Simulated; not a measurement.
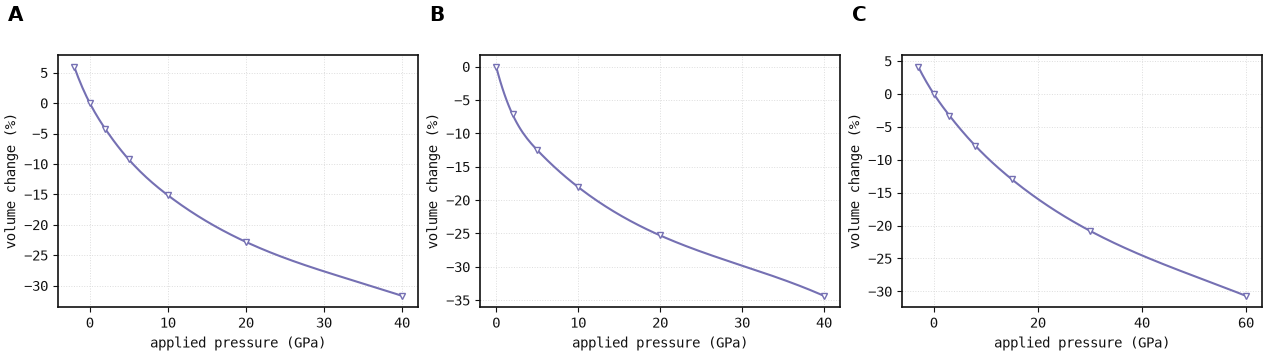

Each panel shows the volume change against applied pressure for one of these solids: HgTe, F-43m (No. 216), 35.5 Å³/atom; ScAl, Pm-3m (No. 221), 19.1 Å³/atom; ZrS₂, P-3m1 (No. 164), 24.0 Å³/atom.

How it was computed, with an electronic-structure code: volume, enthalpy and cell of a crystal along a series of hydrostatic pressures at zero temperature, keeping its symmetry; changes are against the given cell; the k mesh follows the cell and the gap; plane waves with PAW datasets, Γ-centred k mesh; energies extrapolated to zero smearing. Level: r2SCAN, no spin polarisation.

Q: Which panel belongs to which solid?

A: A is HgTe (volume change from −31.68 % to 5.99 %); B is ZrS₂ (volume change from −34.35 % to 0.00 %); C is ScAl (volume change from −30.69 % to 4.14 %).

For HgTe, limits of the calculation: a crossing between the sampled k points may be missed; the gap is small or closes, and spin-orbit coupling could change it.

For ZrS₂, limits of the calculation: a crossing between the sampled k points may be missed; narrow smearing for a metal.

Cost: 20 timed runs behind this (inputs of 2 to 3 atoms) needed 15 to 97 s of wall time each (median 64 s), on one thread of various Arm Neoverse and Intel Xeon processors. The hosts were shared, and the program was a development build.
